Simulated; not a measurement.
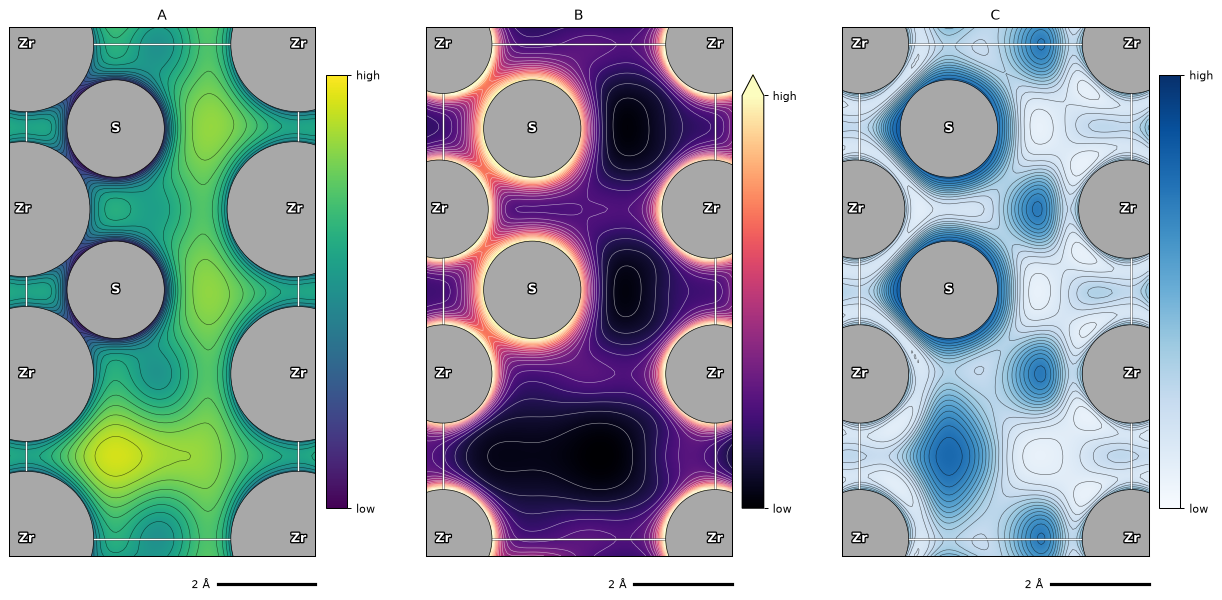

Zr₃S₂: 3 fields on the (100) plane of the conventional cell, with unlabelled colour scales. Grey discs cover the atomic cores.

Space group R32; a cell that goes back to a database of computed crystals (as listed there, or changed since), not necessarily the ambient phase; computed pressure about 10 GPa in this cell.

Computed with an electronic-structure code, Kohn-Sham DFT of a periodic cell, PBEsol, built-in PAW.

> Which field does each panel show? The fields are: electron localisation function, electrostatic potential energy of an electron and valence pseudo-density.

Panel A: electrostatic potential energy of an electron (low next to the atoms, rising into the space between them). Panel B: valence pseudo-density. Panel C: electron localisation function. From the grid: Zr–S (2.52 Å): ρ at the midpoint is about 0.42 e/Å³; the ELF peaks at about 0.85 in the valence shell of S, 0.8 Å from its nucleus, and is about 0.25 at the midpoint: no localised pair shows between them.

Run time: the PBEsol cell relaxation behind this (5 atoms in its input) took 1.7 min of wall time on 2 threads of Intel Xeon at 2.5 GHz (Skylake/Cascade Lake), with a peak memory of 0.42 GiB. The host was shared, and the program was a development build.
